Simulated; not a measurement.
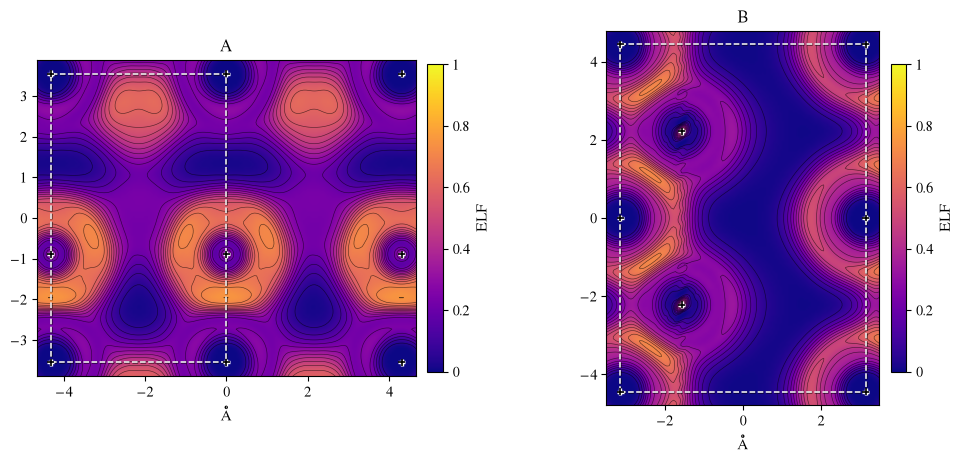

The electron localisation function of 2 systems, each on a plane through atoms (crosses mark nuclei in the plane).

Theory: Kohn-Sham DFT of a periodic cell, BLYP, built-in PAW.

System 1: GaSb, the (110) plane of the conventional cell. Space group F-43m.

```
Sb Ga
1.0
     6.27698    0.00000    0.00000
     0.00000    0.00000   -6.27698
     0.00000    6.27698    0.00000
Sb Ga
4 4
Direct
  0.75000 0.75000 0.25000
  0.25000 0.75000 0.75000
  0.25000 0.25000 0.25000
  0.75000 0.25000 0.75000
  0.50000 0.50000 0.00000
  0.00000 0.50000 0.50000
  0.00000 0.00000 0.00000
  0.50000 0.00000 0.50000
```

System 2: InAs, the (100) plane of the conventional cell. Space group P6₃mc; a cell that goes back to a database of computed crystals (as listed there, or changed since), not necessarily the ambient phase; computed pressure about 5 GPa in this cell.

```cif
data_structure
_symmetry_space_group_name_H-M 'P 1'
_symmetry_Int_Tables_number 1
_cell_length_a 4.3114
_cell_length_b 4.3114
_cell_length_c 7.0888
_cell_angle_alpha 90.000
_cell_angle_beta 90.000
_cell_angle_gamma 120.000
_cell_volume 114.11
loop_
_atom_site_label
_atom_site_type_symbol
_atom_site_fract_x
_atom_site_fract_y
_atom_site_fract_z
_atom_site_occupancy
In1 In 0.33333 0.66667 0.00059 1
In2 In 0.66667 0.33333 0.50059 1
As1 As 0.33333 0.66667 0.37491 1
As2 As 0.66667 0.33333 0.87491 1
```

Q: Match each panel to its system.

A: Panel A is system 2, InAs: the plane holds In and As. In–As (2.65 Å): the ELF peaks at about 0.75 between the atoms. Panel B is system 1, GaSb: the plane holds Sb and Ga. Ga–Sb (2.72 Å): the ELF peaks at about 0.70 between the atoms.

Of two timed runs behind this (inputs of 2 to 4 atoms), the shorter needed 7.6 s of wall time and the longer 26 s, on 1 to 2 threads of Intel Xeon at 2.3 GHz or Intel Xeon at 2.5 GHz (Skylake/Cascade Lake). Among them: BLYP band structure, 26 s on 2 threads. Launch command of the longer: `dft run input.yaml --threads 2 --pin off --max-ram 5632MiB --backend cpu --events-out ev --progress --plain --runs-dir out`. The hosts were shared, and the program was a development build.
